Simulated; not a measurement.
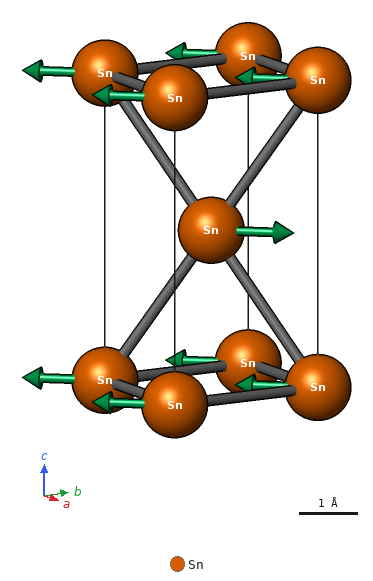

One vibrational mode of crystalline Sn at the zone centre of a doubled cell. Displacements are drawn as green arrows; their common scale and sign are arbitrary. The picture is a ball-and-stick view of the cell of the calculation, seen slightly off an axis.

Theory: DFT r2SCAN, scalar-relativistic, plane waves, PAW.

Input file:
```yaml
crystal:
  lattice:
    - [-1.8912857998, 1.8912857998, 1.8912857998]
    - [1.8912857998, -1.8912857998, 1.8912857998]
    - [3.7825715996, 3.7825715996, 0.0]
  atoms:
    - { symbol: Sn, position: [0.0, 0.0, 0.0] }
    - { symbol: Sn, position: [0.5, 0.5, 0.5] }
basis:
  ecutwfc: 500
kpoints:
  mp_grid: { grid: [20, 20, 12] }
hamiltonian:
  xc: r2scan
scf:
  occupations: { method: gaussian, width: 0.15 }
output:
  eigenvalues: true
phonons:
  method: fd
  supercell: [1, 1, 1]
  amplitude: 0.02
  eigenvectors: true
  dielectric: false
```

Launched with:
```bash
dft run input.yaml --threads 2 --pin off --max-ram 5120MiB --backend cpu --events-out ev --progress --plain --runs-dir out
```

> Describe the mode and give its frequency.

This is a non-degenerate mode at 25i cm⁻¹, the lowest level (the three translations aside). All motion is along [1 1 0] of the drawn cell; atoms of one kind move against one another, with no net shift of their sublattice. It changes sign from one half of the doubled cell to the other: it belongs to the zone boundary, q = (0, 0, 1/2) in the reciprocal vectors of the undoubled cell. The frequency is imaginary, so the structure is unstable against this distortion. Freezing in the drawn pattern lowers the space group from Im-3m to Cmcm (No. 63).

Time and hardware: the r2SCAN phonon run behind this took 3.9 min (wall time) on 2 threads of Intel Xeon Platinum 8375C (Ice Lake), with a peak memory of 2.2 GiB. The host was shared with other jobs. The program was a development build.
